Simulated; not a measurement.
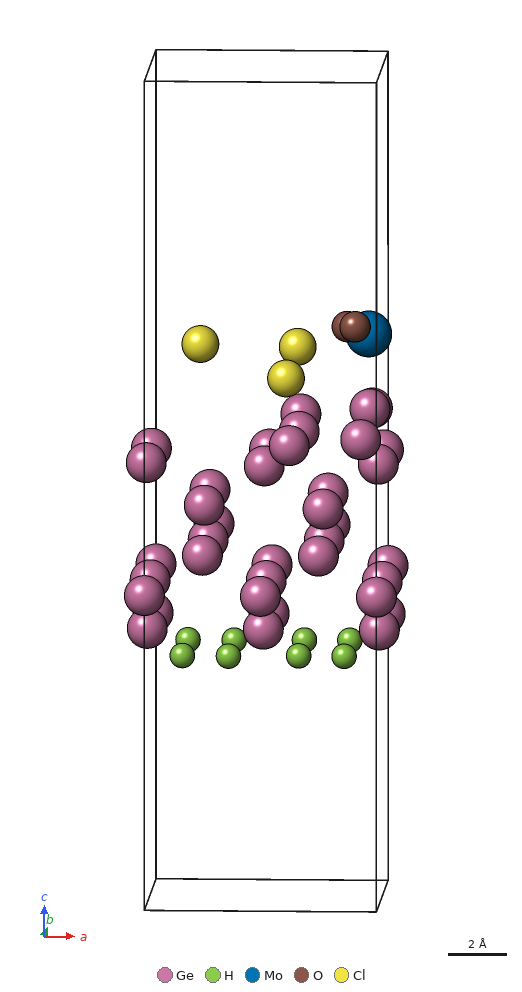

Drawn in the spheres-only manner and seen from the side at a slight tilt. The parallelepiped is the simulation cell.

Ge24MoH8Cl2O2, a = 8.06 Å, b = 8.06 Å, c = 29.03 Å, α = 90.00°, β = 90.00°, γ = 90.00°.

Computational set-up: DFT PBE+D3(BJ), scalar-relativistic, plane waves, PAW, an energy cutoff of 420 eV, a 3×3×1 sampling of the Brillouin zone, Gaussian smearing of 0.1 eV, no spin polarisation.

Is the electronic structure metallic or gapped?

A semiconductor at this level, with a gap of 0.45 eV on the k-mesh (the true edges may lie between mesh points, so the gap can be somewhat smaller).

The initial geometry was a structure based on an entry of the Crystallography Open Database, from which, or from its relaxed cell, a slab was cut and an adsorbate added. Earlier steps of the study, as a rule a relaxation of our own, may have changed the cell and positions, so they can lie some per cent off the listed ones. The program was used for an electronic-structure calculation on it.

Run time: a run of the PBE+D3(BJ) single point behind this (37 atoms in its input) took 55 s (wall time) on 8 threads of Arm Neoverse V2, with a peak memory of 8.3 GiB. The host was shared with other jobs. The program was a development build.
